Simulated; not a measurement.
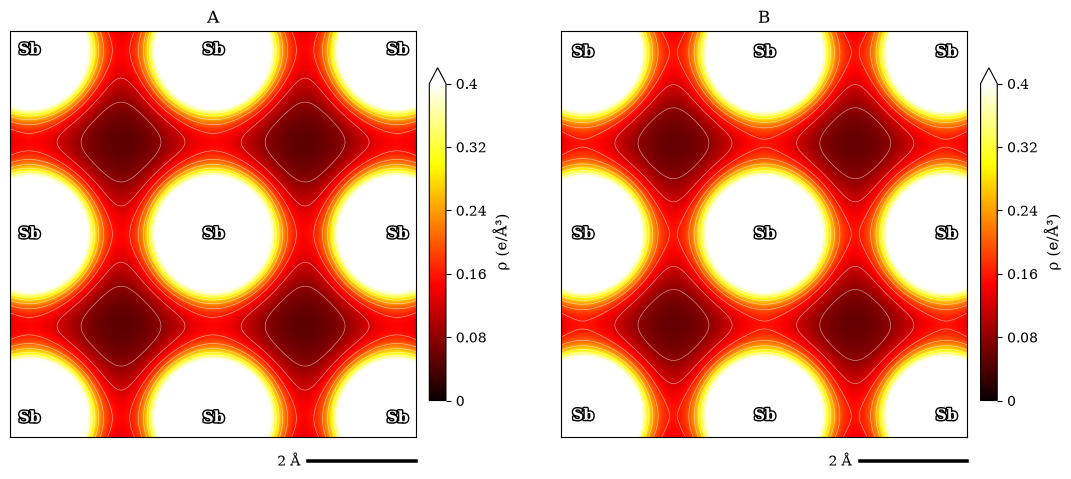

Sb. The valence pseudo-density of two cells that differ in size, on the (110) plane of each (indices in the axes of the calculation cell), at one length scale and on one colour scale; one has 27.2 and the other 28.3 Å³ an atom.

Theory: Kohn-Sham DFT of a periodic cell, PBE, built-in PAW.

Core electrons are frozen (PAW), and the valence fields are smoothed inside the atomic spheres.

Question: Which panel shows the smaller cell, and what does the compression change?

Answer: Panel B is the smaller cell, by 4 % in volume. From the larger cell to the smaller, the shortest Sb–Sb contact goes from 3.42 to 3.38 Å, and the density at its midpoint from 0.15 to 0.16 e/Å³; the pressure goes from −1.6 to 0.6 GPa.

Timing: of two timed runs behind this (PBE single point), the shorter needed 0.85 s of wall time and the longer 0.86 s, on 2 threads of Intel Xeon 6975P-C (Granite Rapids). The hosts were shared with other jobs. The program was a development build.
